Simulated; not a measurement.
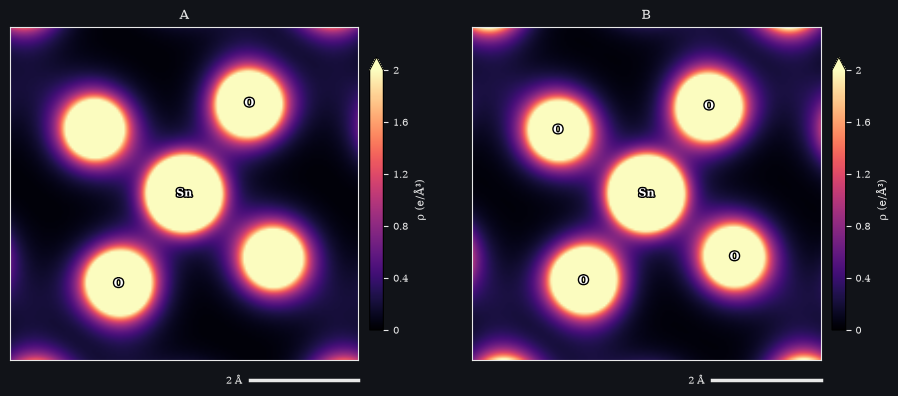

SnO2. The valence electron density of two cells that differ in size and shape, on the (111) plane of each (indices in the axes of the calculation cell), at one length scale and on one colour scale: A has 12.1 Å³ an atom and B 11.2.

Space group P4₂/mnm; a cell that goes back to a database of computed crystals (as listed there, or changed since), not necessarily the ambient phase.

These are results of DFT r2SCAN, scalar-relativistic, plane waves, PAW, not measurements.

In a PAW calculation such maps are meaningful between the atoms, not at the nuclei.

> What changes from the larger cell to the smaller?

From the larger cell to the smaller, the shortest Sn–O contact goes from 2.06 to 1.99 Å, and the density at its midpoint from 0.65 to 0.76 e/Å³; the pressure goes from 0.0 to 20 GPa; the Kohn–Sham gap goes from 1.8 eV to 2.7 eV.

Timing: of two timed runs behind this (inputs of 6 atoms), the shorter took 84 s of wall time and the longer 2.9 min, on 1 to 2 threads of Intel Xeon at 2.5 GHz (Skylake/Cascade Lake) or Intel Xeon at 2.7 GHz. The hosts were shared, and the program was a development build.
